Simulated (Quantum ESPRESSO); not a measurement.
# Re: band-structure run (part 3 of 3)

Re (P6₃/mmc, 2 atoms in the cell); Kohn-Sham DFT of a periodic cell, PBE, spin-orbit coupling, PseudoDojo 0.4 FR PBE standard, no spin polarisation (Quantum ESPRESSO 7.5); cutoff 979.61 eV, 11×11×6 k-mesh, fermi-dirac of 0.05 eV. The structure derives from an entry of the Crystallography Open Database.

Geometry of the input (Å; fractional positions):
```
2.7608  0.0000  0.0000
-1.3804  2.3909  0.0000
0.0000  0.0000  4.4582
Re 0.6667  0.3333  0.7500
Re 0.3333  0.6667  0.2500
```

**Output, continued**
```
   -55.3300 -55.3300 -55.2923 -55.2923 -25.3772 -25.3772 -25.2911 -25.2911
   -14.7281 -14.7281 -14.7103 -14.7103 -14.4434 -14.4434 -14.0552 -14.0552
    18.4667  18.4667  18.5931  18.5931  18.9365  18.9365  22.0430  22.0430
    22.1461  22.1461  22.7051  22.7051  23.7062  23.7062  28.0182  28.0182
    28.1697  28.1697  28.5191  28.5191  30.4993  30.4993  31.5876  31.5876
    34.1406  34.1406  35.2123  35.2123

          k = 0.1394 0.8853 0.1583 (  2059 PWs)   bands (ev):

   -55.3275 -55.3275 -55.2949 -55.2949 -25.3721 -25.3721 -25.2976 -25.2976
   -14.7739 -14.7739 -14.7217 -14.7217 -14.3791 -14.3791 -14.0562 -14.0562
    18.0241  18.0241  18.5898  18.5898  19.8257  19.8257  20.8491  20.8491
    22.1116  22.1116  23.7094  23.7094  23.9996  23.9996  27.4506  27.4506
    28.0926  28.0926  28.4212  28.4212  30.0896  30.0896  31.4122  31.4122
    34.2409  34.2409  35.4895  35.4895

          k = 0.1394 0.8853 0.3165 (  2053 PWs)   bands (ev):

   -55.3206 -55.3206 -55.3018 -55.3018 -25.3577 -25.3577 -25.3146 -25.3146
   -14.8318 -14.8318 -14.7517 -14.7517 -14.2624 -14.2624 -14.0728 -14.0728
    17.8128  17.8128  18.6449  18.6449  19.9319  19.9319  20.5616  20.5616
    22.3625  22.3625  24.3058  24.3058  24.6658  24.6658  26.1021  26.1021
    27.9671  27.9671  28.6020  28.6020  29.3690  29.3690  30.8529  30.8529
    34.3215  34.3215  35.0359  35.0359

          k = 0.1394 0.8853-0.4748 (  2056 PWs)   bands (ev):

   -55.3112 -55.3112 -55.3112 -55.3112 -25.3380 -25.3380 -25.3356 -25.3356
   -14.8539 -14.8539 -14.7666 -14.7666 -14.1893 -14.1893 -14.1026 -14.1026
    18.0943  18.0943  18.1433  18.1433  20.2154  20.2154  20.2255  20.2255
    23.4748  23.4748  23.6263  23.6263  25.2016  25.2016  25.4847  25.4847
    27.9256  27.9256  28.1512  28.1512  29.8517  29.8517  30.1570  30.1570
    34.5663  34.5663  34.5884  34.5884

          k = 0.2788 0.4829 0.0000 (  2045 PWs)   bands (ev):

   -55.3728 -55.3728 -55.2968 -55.2968 -25.3679 -25.3679 -25.1761 -25.1761
   -14.7530 -14.7530 -14.4160 -14.4160 -14.3268 -14.3268 -13.9549 -13.9549
    17.6152  17.6152  19.7819  19.7819  20.1268  20.1268  20.2689  20.2689
    22.0096  22.0096  22.5398  22.5398  23.6104  23.6104  24.8819  24.8819
    26.3249  26.3249  27.3212  27.3212  28.1414  28.1414  33.5032  33.5032
    34.5940  34.5940  37.3973  37.3973

          k = 0.2788 0.4829 0.1583 (  2052 PWs)   bands (ev):

   -55.3677 -55.3677 -55.3019 -55.3019 -25.3554 -25.3554 -25.1893 -25.1893
   -14.7410 -14.7410 -14.4228 -14.4228 -14.3185 -14.3185 -13.9679 -13.9679
    17.7324  17.7324  19.7374  19.7374  20.1406  20.1406  20.3477  20.3477
    22.0051  22.0051  22.5922  22.5922  23.2831  23.2831  24.9813  24.9813
    26.6411  26.6411  26.8930  26.8930  28.1947  28.1947  32.1180  32.1180
    35.1945  35.1945  38.0748  38.0748

          k = 0.2788 0.4829 0.3165 (  2053 PWs)   bands (ev):

   -55.3539 -55.3539 -55.3158 -55.3158 -25.3210 -25.3210 -25.2251 -25.2251
   -14.7021 -14.7021 -14.4899 -14.4899 -14.2442 -14.2442 -14.0128 -14.0128
    18.0859  18.0859  19.3077  19.3077  20.4145  20.4145  20.6347  20.6347
    21.7895  21.7895  22.2914  22.2914  23.2919  23.2919  25.0037  25.0037
    26.6323  26.6323  27.1875  27.1875  28.0631  28.0631  30.0153  30.0153
    36.4123  36.4123  38.9935  38.9935

          k = 0.2788 0.4829-0.4748 (  2060 PWs)   bands (ev):

   -55.3349 -55.3349 -55.3349 -55.3349 -25.2746 -25.2746 -25.2722 -25.2722
   -14.6631 -14.6631 -14.5468 -14.5468 -14.1772 -14.1772 -14.0614 -14.0614
    18.6154  18.6154  18.6927  18.6927  20.7877  20.7877  20.8237  20.8237
    21.6497  21.6497  21.7081  21.7081  24.0306  24.0306  24.2410  24.2410
    27.4507  27.4507  27.5583  27.5583  28.0666  28.0666  28.2603  28.2603
    38.2782  38.2782  38.2882  38.2882

          k = 0.2788 0.6439 0.0000 (  2065 PWs)   bands (ev):

   -55.3450 -55.3450 -55.2921 -55.2921 -25.3788 -25.3788 -25.2491 -25.2491
   -14.7198 -14.7198 -14.5653 -14.5653 -14.4459 -14.4459 -14.0672 -14.0672
    18.7128  18.7128  19.3984  19.3984  19.5576  19.5576  20.6851  20.6851
    21.8118  21.8118  22.8604  22.8604  23.3285  23.3285  25.7582  25.7582
    27.5935  27.5935  28.0610  28.0610  29.1564  29.1564  33.6280  33.6280
    34.5415  34.5415  35.6615  35.6615

          k = 0.2788 0.6439 0.1583 (  2052 PWs)   bands (ev):

   -55.3415 -55.3415 -55.2957 -55.2957 -25.3707 -25.3707 -25.2583 -25.2583
   -14.7476 -14.7476 -14.5776 -14.5776 -14.4014 -14.4014 -14.0671 -14.0671
    18.5649  18.5649  19.4613  19.4613  19.7225  19.7225  20.7187  20.7187
    21.9822  21.9822  22.6672  22.6672  23.2626  23.2626  25.7812  25.7812
    27.2372  27.2372  27.9827  27.9827  29.4062  29.4062  33.0027  33.0027
    34.0768  34.0768  36.0718  36.0718

          k = 0.2788 0.6439 0.3165 (  2051 PWs)   bands (ev):

   -55.3318 -55.3318 -55.3053 -55.3053 -25.3481 -25.3481 -25.2831 -25.2831
   -14.7826 -14.7826 -14.6160 -14.6160 -14.3074 -14.3074 -14.0790 -14.0790
    18.4976  18.4976  19.1940  19.1940  20.1149  20.1149  21.1878  21.1878
    21.8098  21.8098  22.3706  22.3706  23.4516  23.4516  25.3089  25.3089
    26.8736  26.8736  28.5893  28.5893  29.4677  29.4677  30.7869  30.7869
    35.2066  35.2066  37.1284  37.1285

          k = 0.2788 0.6439-0.4748 (  2058 PWs)   bands (ev):

   -55.3186 -55.3186 -55.3186 -55.3186 -25.3180 -25.3180 -25.3144 -25.3144
   -14.7943 -14.7943 -14.6369 -14.6369 -14.2530 -14.2530 -14.0964 -14.0964
    18.6888  18.6888  18.7858  18.7858  20.7929  20.7929  20.7950  20.7950
    22.0455  22.0455  22.1403  22.1403  23.9356  23.9356  24.2746  24.2746
    28.1486  28.1486  28.1896  28.1896  29.4288  29.4288  29.5426  29.5426
    36.7368  36.7368  36.7889  36.7889

          k = 0.2788 0.8048 0.0000 (  2052 PWs)   bands (ev):

   -55.3249 -55.3249 -55.2929 -55.2929 -25.3764 -25.3764 -25.3015 -25.3015
   -14.7119 -14.7119 -14.6493 -14.6493 -14.4895 -14.4895 -14.1507 -14.1507
    19.0042  19.0042  19.1432  19.1432  19.2807  19.2807  21.4098  21.4098
    21.8489  21.8489  22.5800  22.5800  23.7737  23.7737  26.9603  26.9603
    27.9673  27.9673  28.1235  28.1235  30.5209  30.5209  31.9135  31.9135
    33.6161  33.6161  35.4549  35.4549

          k = 0.2788 0.8048 0.1583 (  2052 PWs)   bands (ev):

   -55.3227 -55.3227 -55.2950 -55.2950 -25.3721 -25.3721 -25.3072 -25.3072
   -14.7671 -14.7671 -14.6649 -14.6649 -14.4227 -14.4227 -14.1402 -14.1402
    18.5486  18.5486  19.3797  19.3797  19.8858  19.8858  20.7298  20.7298
    21.8374  21.8374  22.9430  22.9430  23.8759  23.8759  26.8518  26.8518
    27.2604  27.2604  28.3520  28.3520  30.5733  30.5733  31.8788  31.8788
    34.3439  34.3439  35.0831  35.0831

          k = 0.2788 0.8048 0.3165 (  2064 PWs)   bands (ev):

   -55.3169 -55.3169 -55.3009 -55.3009 -25.3598 -25.3598 -25.3222 -25.3222
   -14.8424 -14.8424 -14.6867 -14.6867 -14.3299 -14.3299 -14.1228 -14.1228
    18.4022  18.4022  19.3709  19.3709  19.9949  19.9949  21.1168  21.1168
    21.4180  21.4180  23.1195  23.1195  24.2265  24.2265  25.5891  25.5891
    27.2925  27.2925  28.5723  28.5723  30.7197  30.7197  31.6346  31.6346
    34.4993  34.4993  35.6011  35.6012

          k = 0.2788 0.8048-0.4748 (  2052 PWs)   bands (ev):

   -55.3089 -55.3089 -55.3089 -55.3089 -25.3438 -25.3438 -25.3395 -25.3395
   -14.8720 -14.8720 -14.6964 -14.6964 -14.2906 -14.2906 -14.1162 -14.1162
    18.6567  18.6567  18.7574  18.7574  20.6034  20.6034  20.6266  20.6266
    22.3566  22.3566  22.4451  22.4451  24.4954  24.4954  24.8936  24.8936
    27.9634  27.9634  27.9870  27.9870  31.1050  31.1050  31.2184  31.2184
    35.0397  35.0397  35.0736  35.0736

          k = 0.4182 0.7243 0.0000 (  2051 PWs)   bands (ev):

   -55.3229 -55.3229 -55.2932 -55.2932 -25.3762 -25.3762 -25.3049 -25.3049
   -14.6761 -14.6761 -14.6463 -14.6463 -14.4927 -14.4927 -14.2128 -14.2128
    19.0739  19.0739  19.5178  19.5178  20.1971  20.1971  20.4792  20.4792
    21.7187  21.7187  22.5370  22.5370  23.7776  23.7776  26.3349  26.3349
    27.8573  27.8573  27.9843  27.9843  30.5343  30.5343  31.8605  31.8605
    33.3029  33.3029  35.9794  35.9794

          k = 0.4182 0.7243 0.1583 (  2059 PWs)   bands (ev):

   -55.3209 -55.3209 -55.2952 -55.2952 -25.3721 -25.3721 -25.3104 -25.3104
   -14.7573 -14.7573 -14.6305 -14.6305 -14.4424 -14.4424 -14.1910 -14.1910
    19.1028  19.1028  19.4531  19.4531  20.3365  20.3365  20.4033  20.4033
    22.0119  22.0119  22.2192  22.2192  23.7062  23.7062  26.3823  26.3823
    27.0318  27.0318  28.3337  28.3337  30.7397  30.7397  32.0291  32.0291
    34.0952  34.0952  35.1358  35.1358

          k = 0.4182 0.7243 0.3165 (  2052 PWs)   bands (ev):

   -55.3154 -55.3154 -55.3006 -55.3006 -25.3606 -25.3606 -25.3247 -25.3247
   -14.8423 -14.8423 -14.6413 -14.6413 -14.3764 -14.3764 -14.1479 -14.1479
    19.1075  19.1075  19.2738  19.2738  20.4484  20.4484  20.9282  20.9282
    21.5981  21.5981  22.2793  22.2793  23.6663  23.6663  25.2793  25.2793
    27.1321  27.1321  28.5811  28.5811  31.0981  31.0981  32.2276  32.2276
    34.4708  34.4708  35.4767  35.4767

          k = 0.4182 0.7243-0.4748 (  2050 PWs)   bands (ev):

   -55.3080 -55.3080 -55.3080 -55.3080 -25.3458 -25.3458 -25.3408 -25.3408
   -14.8746 -14.8746 -14.6481 -14.6481 -14.3518 -14.3518 -14.1266 -14.1266
    19.0733  19.0733  19.2034  19.2034  20.7564  20.7564  20.8840  20.8840
    21.9028  21.9028  21.9244  21.9244  23.8842  23.8842  24.3201  24.3201
    27.9992  27.9992  28.0369  28.0369  31.6410  31.6410  31.6443  31.6443
    35.4385  35.4385  35.5355  35.5355

          k = 0.4182 0.8853 0.0000 (  2059 PWs)   bands (ev):

   -55.3105 -55.3105 -55.2977 -55.2977 -25.3653 -25.3653 -25.3356 -25.3356
   -14.6985 -14.6985 -14.6378 -14.6378 -14.4770 -14.4770 -14.3005 -14.3005
    18.9576  18.9576  19.7854  19.7854  20.0663  20.0663  20.9290  20.9290
    21.8283  21.8283  22.2258  22.2258  24.1118  24.1118  26.9730  26.9730
    27.6494  27.6494  27.8054  27.8054  30.7656  30.7656  30.9235  30.9235
    32.6355  32.6355  37.6546  37.6546

          k = 0.4182 0.8853 0.1583 (  2054 PWs)   bands (ev):

   -55.3096 -55.3096 -55.2986 -55.2986 -25.3641 -25.3641 -25.3383 -25.3383
   -14.7726 -14.7726 -14.6366 -14.6366 -14.4391 -14.4391 -14.2580 -14.2580
    19.0454  19.0454  19.8402  19.8402  20.1113  20.1113  20.6530  20.6530
    21.8556  21.8556  22.2463  22.2463  24.0631  24.0631  26.8350  26.8350
    27.1382  27.1382  27.8451  27.8451  31.0835  31.0835  31.1710  31.1710
    33.6011  33.6011  37.0920  37.0920

          k = 0.4182 0.8853 0.3165 (  2060 PWs)   bands (ev):

   -55.3073 -55.3073 -55.3009 -55.3009 -25.3604 -25.3604 -25.3449 -25.3449
   -14.8667 -14.8667 -14.6428 -14.6428 -14.4053 -14.4053 -14.1764 -14.1764
    19.1562  19.1562  19.8197  19.8197  20.2446  20.2446  20.5204  20.5204
    21.8372  21.8372  22.2041  22.2041  24.0252  24.0252  25.3652  25.3652
    27.3938  27.3938  27.9027  27.9027  31.9781  31.9781  32.1938  32.1938
    34.9937  34.9937  35.9126  35.9126

          k = 0.4182 0.8853-0.4748 (  2054 PWs)   bands (ev):

   -55.3041 -55.3041 -55.3041 -55.3041 -25.3561 -25.3561 -25.3506 -25.3506
   -14.9033 -14.9033 -14.6464 -14.6464 -14.3948 -14.3948 -14.1392 -14.1392
    19.3093  19.3093  19.4509  19.4509  20.5165  20.5165  20.6847  20.6847
    21.9089  21.9089  21.9834  21.9834  24.1089  24.1089  24.6001  24.6001
    27.6327  27.6327  27.7202  27.7202  32.9954  32.9954  33.0781  33.0781
    34.6959  34.6959  34.7908  34.7908

     the Fermi energy is    24.2227 ev

!    total energy              =    -347.83716425 Ry
     estimated scf accuracy    <          2.2E-11 Ry
     smearing contrib. (-TS)   =      -0.00111834 Ry
     internal energy E=F+TS    =    -347.83604591 Ry

     The total energy is F=E-TS. E is the sum of the following terms:
     one-electron contribution =     -35.69813464 Ry
     hartree contribution      =      38.00843080 Ry
     xc contribution           =     -69.48477153 Ry
     ewald contribution        =    -280.66157054 Ry

     convergence has been achieved in   8 iterations

     Forces acting on atoms (cartesian axes, Ry/au):

     atom    1 type  1   force =     0.00000000    0.00000000    0.00000000
     atom    2 type  1   force =     0.00000000   -0.00000000    0.00000000

     Total force =     0.000000     Total SCF correction =     0.000000

     Computing stress (Cartesian axis) and pressure

          total   stress  (Ry/bohr**3)                   (kbar)     P=       73.03
   0.00049557  -0.00000000  -0.00000000           72.90       -0.00       -0.00
   0.00000000   0.00049557  -0.00000000            0.00       72.90       -0.00
  -0.00000000  -0.00000000   0.00049820           -0.00       -0.00       73.29

=------------------------------------------------------------------------------=
   JOB DONE.
=------------------------------------------------------------------------------=
```

**File pp_density.out**
```
This program is part of the open-source Quantum ESPRESSO suite
     for quantum simulation of materials; please cite
         "P. Giannozzi et al., J. Phys.:Condens. Matter 21 395502 (2009);
         "P. Giannozzi et al., J. Phys.:Condens. Matter 29 465901 (2017);
         "P. Giannozzi et al., J. Chem. Phys. 152 154105 (2020);
          URL
     in publications or presentations arising from this work. More details at

     ./tmp/pwscf.save/

     IMPORTANT: XC functional enforced from input :
     Exchange-correlation= PBE
                           (   1   4   3   4   0   0   0)
     Any further DFT definition will be discarded
     Please, verify this is what you really want

     G-vector sticks info
     --------------------
     sticks:   dense  smooth     PW     G-vecs:    dense   smooth      PW
     Sum         547     547    163                16383    16383    2755

     Using Slab Decomposition

     Calling punch_plot, plot_num =   0
     Writing data to file  density.dat
     Reading data from file  density.dat

     Writing data to be plotted to file density.cube
     Plot Type: 3D                     Output format: Gaussian cube

=------------------------------------------------------------------------------=
   JOB DONE.
=------------------------------------------------------------------------------=
```

**File pp_potential.out**
```
This program is part of the open-source Quantum ESPRESSO suite
     for quantum simulation of materials; please cite
         "P. Giannozzi et al., J. Phys.:Condens. Matter 21 395502 (2009);
         "P. Giannozzi et al., J. Phys.:Condens. Matter 29 465901 (2017);
         "P. Giannozzi et al., J. Chem. Phys. 152 154105 (2020);
          URL
     in publications or presentations arising from this work. More details at

     ./tmp/pwscf.save/

     IMPORTANT: XC functional enforced from input :
     Exchange-correlation= PBE
                           (   1   4   3   4   0   0   0)
     Any further DFT definition will be discarded
     Please, verify this is what you really want

     G-vector sticks info
     --------------------
     sticks:   dense  smooth     PW     G-vecs:    dense   smooth      PW
     Sum         547     547    163                16383    16383    2755

     Using Slab Decomposition

     Calling punch_plot, plot_num =  11
     Writing data to file  potential.dat
     Reading data from file  potential.dat

     Writing data to be plotted to file potential.cube
     Plot Type: 3D                     Output format: Gaussian cube

=------------------------------------------------------------------------------=
   JOB DONE.
=------------------------------------------------------------------------------=
```

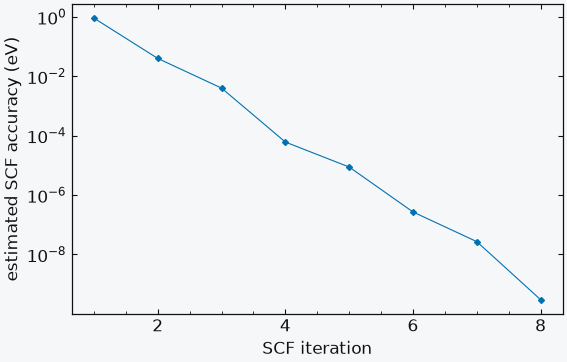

**Figure 1.** Convergence of the self-consistent field: estimated SCF accuracy against the iteration. The field takes 8 iterations in all.

**Results in brief**

| quantity | value |
| --- | --- |
| outcome | converged |
| space group (tolerance 0.01 Å) | P6₃/mmc (194) |
| electrons treated | 30 |
| free energy | −4732.5657 eV |
| Fermi energy | 24.223 eV |
| gap on the k-point mesh | none (metallic) |
| pressure | 7.30 GPa |
| largest force (length of the vector) | under 0.001 eV/Å |
| wall time | 6.4 min |
| peak memory | 0.25 GiB |

The cell is under a pressure of 7.3 GPa at this level, so it is not at its volume of zero pressure.

Hardware: one thread of Arm Neoverse V1. The host was shared with other jobs.
